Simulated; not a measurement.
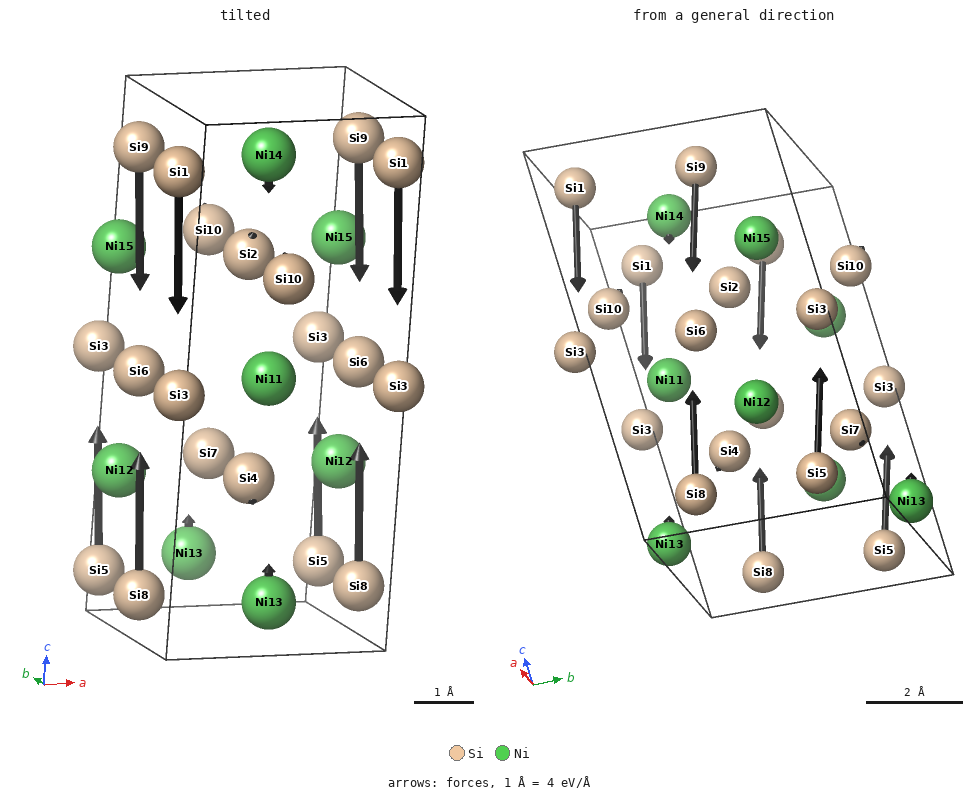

Structure drawing (spheres-only), viewed slightly off an axis and from a general direction. The lines enclose the cell (the run's own, in a reduced setting); boundary atoms appear with their images. The arrows are the computed forces on the atoms.

System: Si2Ni. All computed values are from DFT PBE, scalar-relativistic, plane waves, PAW. Settings: a basis cut at 420 eV, k-points about 0.15 Å⁻¹ apart, Gaussian smearing of 0.15 eV, no spin polarisation (a spin-restricted run, not always the ground state).

> Are the forces small enough to call this converged?

No. The atoms still feel forces of up to about 8.3 eV/Å, far above a usual threshold of 0.01 to 0.03 eV/Å.

> Name the atom under the greatest force.

Si1, Si5, Si8 and Si9, about 8.3 eV/Å.

The cell started as a structure as deposited in the Crystallography Open Database. The cell was then strained or its atoms displaced on purpose. It was run through an electronic-structure code as a DFT input.

Cost: the PBE single point behind this (15 atoms in its input) took 2.8 min on 2 threads of Arm Neoverse V1, with a peak memory of 2.6 GiB. The host was shared with other jobs. The program was a development build.
